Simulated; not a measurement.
A periodic structure is given below.

```xyz
12
Lattice="6.4219 0.0000 0.0000 0.0000 6.4219 0.0000 0.0000 0.0000 6.4219" Properties=species:S:1:pos:R:3 pbc="T T T"
Mg    1.6055    4.8164    4.8164
Mg    1.6055    1.6055    4.8164
Ge    0.0000    0.0000    0.0000
Mg    1.6055    1.6055    1.6055
Mg    1.6055    4.8164    1.6055
Ge    0.0000    3.2110    3.2110
Mg    4.8164    4.8164    1.6055
Mg    4.8164    1.6055    1.6055
Ge    3.2110    0.0000    3.2110
Mg    4.8164    1.6055    4.8164
Mg    4.8164    4.8164    4.8164
Ge    3.2110    3.2110    0.0000
```

**Summarise the structure in words.**

The solid is Mg2Ge. It is face-centred cubic, space group Fm-3m (No. 225). Among the common structure types it is antifluorite. One cell contains 8 Mg, 4 Ge, 12 atoms in all. Mg bonds to four Ge in a tetrahedral arrangement at 2.78 Å. Each Ge atom is coordinated by eight Mg in a cubic arrangement at 2.78 Å. The bonds build a three-dimensional framework.

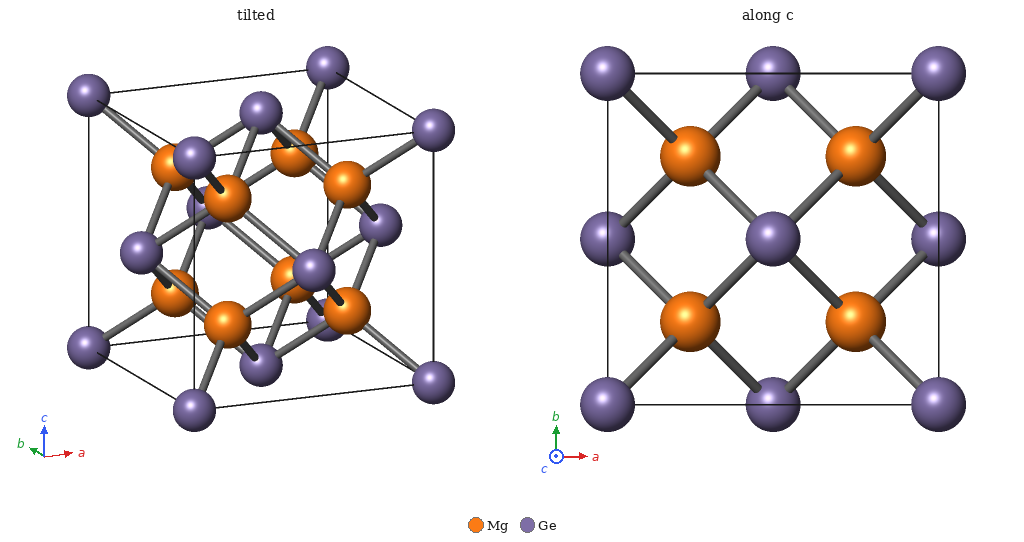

An orthographic ball-and-stick view of the structure, slightly off an axis and along the c axis. The edges of the conventional unit cell are marked. Colours: magnesium orange, germanium purple.

Provenance: a structure as deposited in the Crystallography Open Database. Earlier steps of the study may have refined or changed the cell and positions. A calculation with the program used it as input.

Timing: the run behind this (3 atoms in its input, 2 SCF iterations) took 4 s on one thread of Arm Neoverse V1. Command: `dft run input.yaml --threads 1 --pin off --max-ram 2560MiB --backend cpu --events-out ev --progress --plain --runs-dir out`. The host was shared, so the time is rough. The program was a development build.
